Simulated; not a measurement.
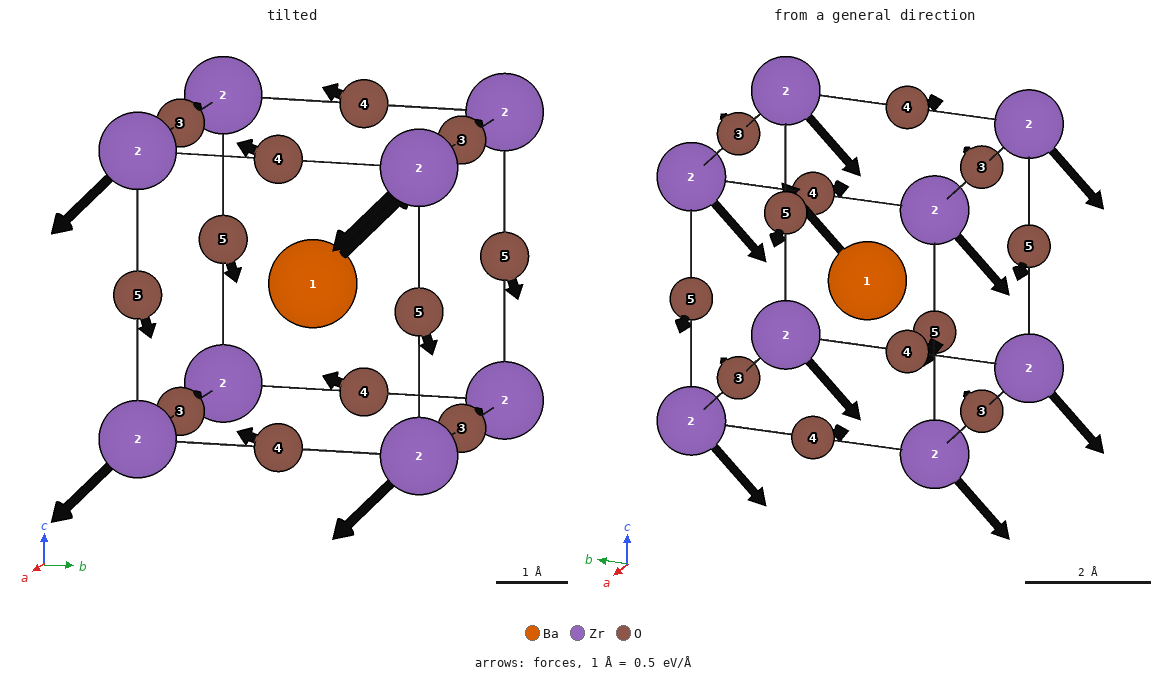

Spheres-only drawing of the structure, looking slightly off an axis and from a general direction. Lines trace the edges of the simulation cell. The arrows are the computed forces on the atoms.

System: BaZrO3. Calculation details: DFT r2SCAN, scalar-relativistic, plane waves, PAW; E_cut = 500 eV, a 6×6×6 k-point grid, Gaussian smearing of 0.05 eV, no spin polarisation.

Q: Is the structure at rest?

A: No. The atoms still feel forces of up to about 0.75 eV/Å, far above a usual threshold of 0.01 to 0.03 eV/Å.

Its origin is a structure as deposited in the Crystallography Open Database. The cell was then strained or its atoms displaced on purpose. It was run through an electronic-structure code as a DFT input.

Run time: the r2SCAN single point behind this (5 atoms in its input) took 26 s on one thread of virtual AMD Turin (Zen 5), with a peak memory of 0.55 GiB. The host was shared, and the program was a development build.
